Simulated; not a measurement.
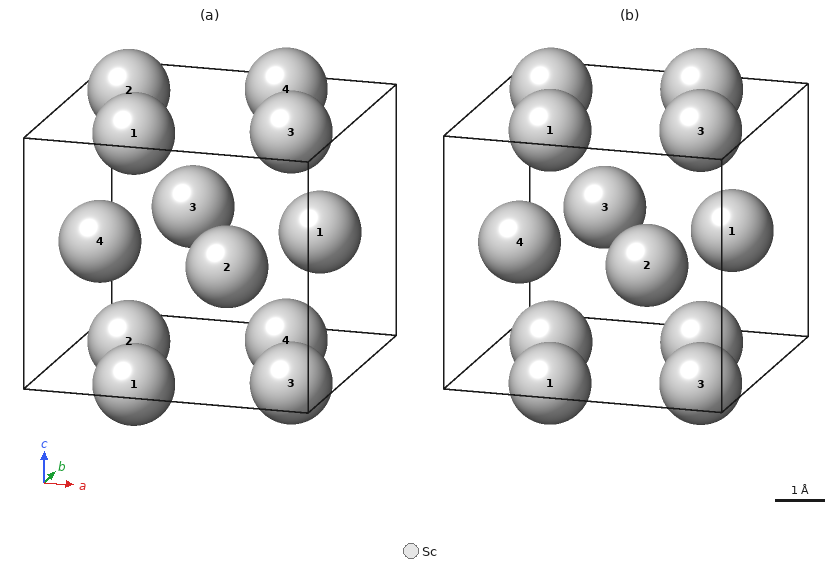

Left: a symmetric starting cell of Sc. Right: the same structure after one change, at the same scale. A spheres-only model of the conventional cell (2 times the calculation's cell), seen from a free direction. Lengths and directions refer to the drawn axes.

Level of theory: DFT PBEsol, scalar-relativistic, plane waves, PAW. Settings: plane-wave cutoff 420 eV; k-point mesh 10 × 10 × 10; occupations gaussian; smearing width 0.1 eV; no spin polarisation.

Question: What was changed?

Answer: The cell is strained by +0.8 % along c and −2.2 % across it (volume −3.6 %) and atoms are displaced by 0.10 Å relative to the cell: Sc2 0.10 Å along [3 2 0]. No relaxation follows. The starting cell wasn't computed here and needn't be at equilibrium, so the pressure needn't be due to the change alone.

Question: How do the computed properties respond?

Answer: Some distances before and after: Sc–Sc 3.267 → 3.125 to 3.180 Å, Sc–Sc 2.860 → 2.988 Å, Sc–Sc 3.098 → 3.014 Å. The space group (tolerance 0.01 Å) goes from I4/mcm (No. 140) to I4/m (No. 87). The pressure is −0.7 GPa (not all of it need come from the change, since the unchanged cell can be under pressure at this level too). The principal stresses (compression positive) are −0.9 GPa along c and −0.6 GPa across it. The largest forces, 0.74 eV/Å, act on Sc1, Sc2, Sc3 and Sc4; on Sc3 it points along [3 2 0]. The forces point straight back along the displacements (cosine −1.00).

Cost: the PBEsol single point behind this (4 atoms in its input) took 24 s on one thread (processor not recorded). The program was a development build.
